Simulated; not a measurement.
# What a change does: single-point calculation on Rh

System: Rh (Imm2, 8 atoms in the cell).
Method of run 1: DFT PBEsol, scalar-relativistic, plane waves, PAW, no spin polarisation.

The structure derives from an entry of the Crystallography Open Database. Text and figures count atoms from 1; the logs count them from 0 in places.

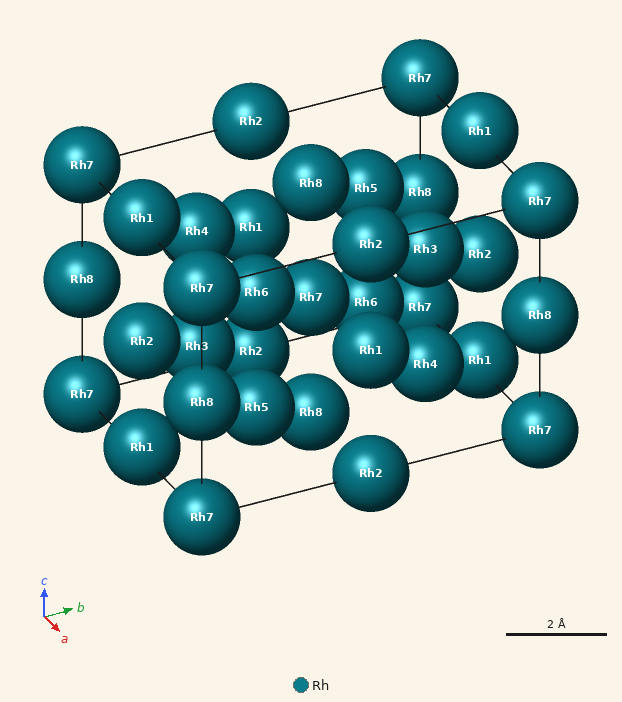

The structure as given in the input (spheres-only view of the cell 2 times as large as that of the calculation, set on its symmetry axes, seen at an oblique angle; atoms are numbered from 1 in the order of the input). An atom can appear more than once, as a periodic image.

### The input, run 1
```yaml
crystal:
  lattice:
    - [0.0, 3.8031, -3.8031]
    - [3.8031, 3.8031, 0.0]
    - [3.8031, 0.0, -3.8031]
  atoms:
    - { symbol: Rh, position: [0.5, 0.0371858106, 0.5] }
    - { symbol: Rh, position: [0.5, 0.5, 0.5] }
    - { symbol: Rh, position: [0.0, 0.0, 0.5] }
    - { symbol: Rh, position: [0.0, 0.5, 0.5] }
    - { symbol: Rh, position: [0.5, 0.0, 0.0] }
    - { symbol: Rh, position: [0.5, 0.5, 0.0] }
    - { symbol: Rh, position: [0.0, 0.0, 0.0] }
    - { symbol: Rh, position: [0.0, 0.5, 0.0] }
basis:
  ecutwfc: 420
kpoints:
  mp_grid: { grid: [12, 12, 12] }
hamiltonian:
  xc: pbesol
scf:
  occupations: { method: gaussian, width: 0.15 }
output:
  forces: true
  stress: true
  eigenvalues: true
```

Command:
```bash
dft run input.yaml --threads 2 --pin off --max-ram 5120MiB --backend cpu --events-out ev --progress --plain --runs-dir out
```

Hardware: 2 threads of Arm Neoverse V2, 24 GiB of memory available, shared host.

### Output, shortened to warnings, some set-up lines, iterations and results (run 1)
```
Basis set: ecut = 420 eV, 2109 PW (Γ), exchange–correlation on 72×72×72 points (8 copies of the dense FFT grid, shifted against one another)
Symmetry: 4 space group operations
k-points: 280 of 1728 (time reversal used)
Initial density: superposition of atomic densities (neutral atoms: chi_scale 0, normalization atom), corrected by the library's trained network
[...]
SCF iter   1: F=—  HF=-50709.779109 eV  |F-HF|=—  |Δ(HF+E_count)|=         —  Δρ=1.00e-2  dr2=9.03e-2  ethr=1.77e-3  ⟨swp⟩=5.3  Hψ=74737  notcnv=0  defer=159
SCF iter   2: F=—  HF=-50709.761517 eV  |F-HF|=—  |Δ(HF+E_count)|=   1.76e-2  Δρ=4.50e-3  dr2=1.74e-2  ethr=6.64e-5  ⟨swp⟩=2.3  Hψ=35325  notcnv=0  defer=159
SCF iter   3: F=—  HF=-50709.754967 eV  |F-HF|=—  |Δ(HF+E_count)|=   6.55e-3  Δρ=8.20e-4  dr2=2.81e-4  ethr=1.28e-5  ⟨swp⟩=2.0  Hψ=31923  notcnv=0  defer=159
SCF iter   4: F=—  HF=-50709.754935 eV  |F-HF|=—  |Δ(HF+E_count)|=   3.12e-5  Δρ=1.18e-4  dr2=1.22e-5  ethr=2.06e-7  ⟨swp⟩=2.9  Hψ=43297  notcnv=0  defer=159
SCF iter   5: F=—  HF=-50709.754949 eV  |F-HF|=—  |Δ(HF+E_count)|=   1.41e-5  Δρ=2.52e-5  dr2=4.94e-7  ethr=8.94e-9  ⟨swp⟩=2.0  Hψ=31497  notcnv=0  defer=159
SCF iter   6: F=-50709.754949 eV  HF=-50709.754949 eV  |F-HF|=4.37e-8  |Δ(HF+E_count)|=   5.73e-8  Δρ=6.93e-6  dr2=6.62e-8  ethr=7.35e-11  ⟨swp⟩=8.6  Hψ=80893  notcnv=0
SCF 1 converged in 6 iterations: F = -50709.754949 eV  dr2 = 6.62e-8
SCF converged after 6 iterations
Free energy (F): -50709.754949 eV
Harris-Foulkes:  -50709.754949 eV  (|F-HF|=4.37e-8)
Internal energy: -50709.639739 eV  (E = F + TS)
E sigma→0 (E₀):  -50709.697344 eV
Entropy (-TS):   -0.115210 eV (-14.401 meV/atom)
Fermi energy:    22.248471 eV
--- Per-component energies (eV) ---
  E_band       = -702.337725
  E_kinetic    = 4585.527033
  E_local      = -12552.326681  (includes V_loc(G=0)·N_el)
  E_nonlocal   = 2850.576922
  E_hartree    = 4405.165118
  E_xc         = -1764.889171
  E_vxc        = -2223.713765  (∫ρ·V_xc dr)
  E_paw        = -28190.382412  (= ΣΔE_a)
  E_vpaw       = -2172.741038  (= ΣTr[D̂ρ^β])
  E_aug_tail   = 0.006535  (compensation charges beyond the density's cutoff)
  E_ewald      = -20045.526681
  E_core_change = 2.209598  (= ΣΔE_core)
  E_smearing   = -0.115210  (= −TS)
  E_closure    = -0.000000  (closes the sum)
  Σ components = -50709.754949   (vs F -50709.754949, Δ=0.00e0)
--- Forces (eV/Å), atoms counted from 1 ---
  atom   1  Rh    -1.75138818    -1.75138818     0.00000000
  atom   2  Rh     0.79682786     0.79682786     0.00000000
  atom   3  Rh     0.09943626     0.34300234    -0.33442230
  atom   4  Rh     0.34300234     0.09943626     0.33442230
  atom   5  Rh     0.34300234     0.09943626    -0.33442230
  atom   6  Rh     0.09943626     0.34300234     0.33442230
  atom   7  Rh     0.01259603     0.01259603     0.00000000
  atom   8  Rh     0.05708692     0.05708692     0.00000000
  max |Σ_I F_I| component: 1.61e-7 eV/Å
--- Stress (GPa, compression-positive) ---
       -3.474570       1.177222       0.000000
        1.177222      -3.474570       0.000000
        0.000000       0.000000      -3.920765
  P = ⅓ Tr σ = -3.6233 GPa (-36.233 kbar)
```

For run 2 the input was changed thus:
```diff
-    - { symbol: Rh, position: [0.5, 0.0371858106, 0.5] }
+    - { symbol: Rh, position: [0.5, -0.0743716212, 0.5] }
```

What does this change do to the results?

With the same functional and potentials, run 2 lies 102.5 meV per atom higher. The pressure goes from −3.62 to 1.07 GPa. The largest force goes from 2.477 to 5.982 eV/Å. The SCF takes 7 iterations against 6.

### Output, shortened to warnings, some set-up lines, iterations and results (run 2)
```
Basis set: ecut = 420 eV, 2109 PW (Γ), exchange–correlation on 72×72×72 points (8 copies of the dense FFT grid, shifted against one another)
Symmetry: 4 space group operations
k-points: 280 of 1728 (time reversal used)
Initial density: superposition of atomic densities (neutral atoms: chi_scale 0, normalization atom), corrected by the library's trained network
[...]
SCF iter   1: F=—  HF=-50708.960549 eV  |F-HF|=—  |Δ(HF+E_count)|=         —  Δρ=1.14e-2  dr2=1.06e-1  ethr=1.77e-3  ⟨swp⟩=5.2  Hψ=75136  notcnv=0  defer=160
SCF iter   2: F=—  HF=-50708.942024 eV  |F-HF|=—  |Δ(HF+E_count)|=   1.85e-2  Δρ=5.22e-3  dr2=2.14e-2  ethr=7.76e-5  ⟨swp⟩=2.4  Hψ=35214  notcnv=0  defer=159
SCF iter   3: F=—  HF=-50708.935233 eV  |F-HF|=—  |Δ(HF+E_count)|=   6.79e-3  Δρ=9.18e-4  dr2=4.52e-4  ethr=1.57e-5  ⟨swp⟩=2.0  Hψ=31964  notcnv=0  defer=159
SCF iter   4: F=—  HF=-50708.935205 eV  |F-HF|=—  |Δ(HF+E_count)|=   2.74e-5  Δρ=1.42e-4  dr2=2.50e-5  ethr=3.32e-7  ⟨swp⟩=2.8  Hψ=42586  notcnv=0  defer=159
SCF iter   5: F=—  HF=-50708.935215 eV  |F-HF|=—  |Δ(HF+E_count)|=   9.20e-6  Δρ=4.14e-5  dr2=2.03e-6  ethr=1.84e-8  ⟨swp⟩=2.4  Hψ=36047  notcnv=0  defer=159
SCF iter   6: F=—  HF=-50708.935214 eV  |F-HF|=—  |Δ(HF+E_count)|=   4.20e-7  Δρ=1.33e-5  dr2=1.84e-7  ethr=1.49e-9  ⟨swp⟩=2.3  Hψ=34781  notcnv=0  defer=159
SCF iter   7: F=-50708.935214 eV  HF=-50708.935214 eV  |F-HF|=1.82e-8  |Δ(HF+E_count)|=   2.54e-8  Δρ=4.17e-6  dr2=2.61e-8  ethr=7.35e-11  ⟨swp⟩=8.6  Hψ=80403  notcnv=0
SCF 1 converged in 7 iterations: F = -50708.935214 eV  dr2 = 2.61e-8
SCF converged after 7 iterations
Free energy (F): -50708.935214 eV
Harris-Foulkes:  -50708.935214 eV  (|F-HF|=1.82e-8)
Internal energy: -50708.814381 eV  (E = F + TS)
E sigma→0 (E₀):  -50708.874797 eV
Entropy (-TS):   -0.120833 eV (-15.104 meV/atom)
Fermi energy:    22.290682 eV
--- Per-component energies (eV) ---
  E_band       = -704.209826
  E_kinetic    = 4589.547625
  E_local      = -12687.275457  (includes V_loc(G=0)·N_el)
  E_nonlocal   = 2852.443501
  E_hartree    = 4469.990813
  E_xc         = -1765.760724
  E_vxc        = -2224.878744  (∫ρ·V_xc dr)
  E_paw        = -28191.291197  (= ΣΔE_a)
  E_vpaw       = -2174.025947  (= ΣTr[D̂ρ^β])
  E_aug_tail   = 0.006546  (compensation charges beyond the density's cutoff)
  E_ewald      = -19978.685084
  E_core_change = 2.209598  (= ΣΔE_core)
  E_smearing   = -0.120833  (= −TS)
  E_closure    = 0.000000  (closes the sum)
  Σ components = -50708.935214   (vs F -50708.935214, Δ=0.00e0)
--- Forces (eV/Å), atoms counted from 1 ---
  atom   1  Rh     4.22993994     4.22993994     0.00000000
  atom   2  Rh    -2.39503791    -2.39503791     0.00000000
  atom   3  Rh    -0.13378392    -0.70056895     0.70281938
  atom   4  Rh    -0.70056895    -0.13378392    -0.70281938
  atom   5  Rh    -0.70056895    -0.13378392     0.70281938
  atom   6  Rh    -0.13378392    -0.70056895    -0.70281938
  atom   7  Rh    -0.05114715    -0.05114715     0.00000000
  atom   8  Rh    -0.11504545    -0.11504545     0.00000000
  max |Σ_I F_I| component: 3.67e-6 eV/Å
--- Stress (GPa, compression-positive) ---
        1.681002       4.852848       0.000000
        4.852848       1.681002       0.000000
        0.000000       0.000000      -0.146971
  P = ⅓ Tr σ = 1.0717 GPa (10.717 kbar)
```

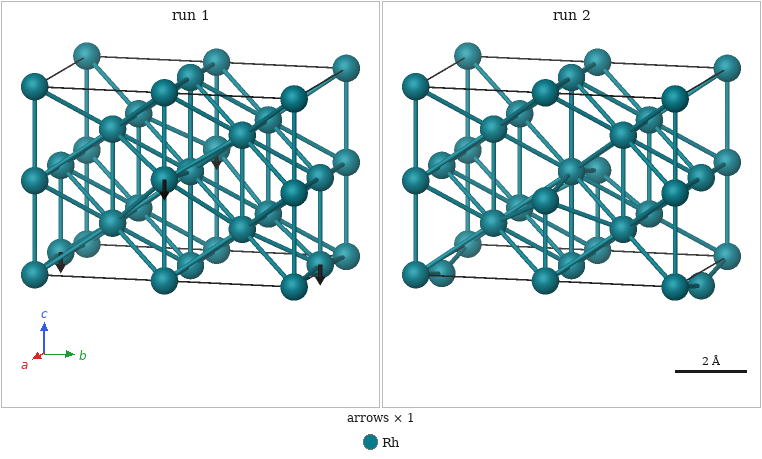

The two input geometries at one scale (ball-and-stick view of the cell 2 times as large as that of the calculation, set on its symmetry axes, seen slightly off an axis). The black arrows on the first give the shifts of the atoms relative to the cell, at true length. The largest move is that of a Rh atom, 0.60 Å. The cell stays as it was. Among the contacts that change: Rh–Rh 2.889 → 2.289 Å, Rh–Rh 2.489 → 3.089 Å, Rh–Rh 2.595 → 2.910 Å, Rh–Rh 2.795 → 2.513 Å.

### The two runs side by side

| quantity | run 1 | run 2 |
| --- | --- | --- |
| outcome | converged | converged |
| free energy per atom (eV) | −6338.7194 | −6338.6169 |
| energy per atom, smearing taken to zero (eV) | −6338.7122 | −6338.6093 |
| gap on the mesh (eV) | 0.00 | 0.00 |
| pressure (GPa) | −3.62 | 1.07 |
| largest force (eV/Å) | 2.477 | 5.982 |
| SCF iterations | 6 | 7 |
| irreducible k-points | 280 | 280 |
| plane waves at Γ | 2109 | 2109 |
| wall time (shared host) | 1.7 min | 1.9 min |
